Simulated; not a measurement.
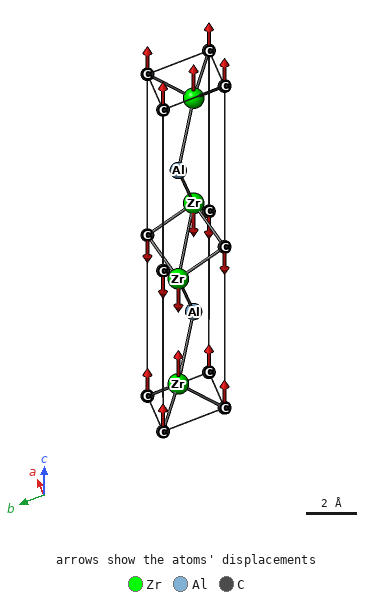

One vibrational mode of a crystal of Zr$_{2}$AlC at the zone centre. The red arrows are the displacements of the atoms (eigenvector over the root of the mass), of arbitrary overall length and sign. A ball-and-stick model of the cell of the calculation, seen from a free direction.

Computed with DFT PBE, scalar-relativistic, plane waves, PAW.

Input file:
```yaml
crystal:
  lattice:
    - [3.3189317911, -2.9e-09, 0.0]
    - [-1.659465893, 2.874279246, 0.0]
    - [0.0, 0.0, 14.6080580744]
  atoms:
    - { symbol: Zr, position: [0.3333333333, 0.6666666667, 0.0867103765] }
    - { symbol: Zr, position: [0.6666666667, 0.3333333333, 0.5867103765] }
    - { symbol: Zr, position: [0.6666666667, 0.3333333333, 0.9132896235] }
    - { symbol: Zr, position: [0.3333333333, 0.6666666667, 0.4132896235] }
    - { symbol: Al, position: [0.3333333333, 0.6666666667, 0.75] }
    - { symbol: Al, position: [0.6666666667, 0.3333333333, 0.25] }
    - { symbol: C, position: [0.0, 0.0, 0.0] }
    - { symbol: C, position: [0.0, 0.0, 0.5] }
basis:
  ecutwfc: 420
kpoints:
  mp_grid: { grid: [12, 12, 4] }
hamiltonian:
  xc: pbe
scf:
  occupations: { method: fermi_dirac, width: 0.15 }
output:
  eigenvalues: true
phonons:
  method: dfpt
  eigenvectors: true
```

Launched with:
```bash
dft run input.yaml --threads 1 --pin off --max-ram 2560MiB --backend cpu --events-out ev --progress --plain --runs-dir out
```

The frequencies depend somewhat on the k-mesh and the smearing.

What mode is this, and where does it lie in the spectrum?

Answer. This is the B₂u mode at 103 cm⁻¹, optical level 2 of 14, counted from below, silent by symmetry (neither infrared- nor Raman-active). The Al atoms stay at rest; all motion is along c; atoms of one kind move against one another, with no net shift of any sublattice; of the bonds it mainly stretches Al–Zr, some lengthening while others shorten; the kinetic energy is shared as Zr 95 %, C 5 %.

Cost: the PBE phonon run behind this took 4.4 min of wall time on one thread of AMD EPYC 9R45 (Zen 5), with a peak memory of 1.6 GiB. The host was shared, and the program was a development build.
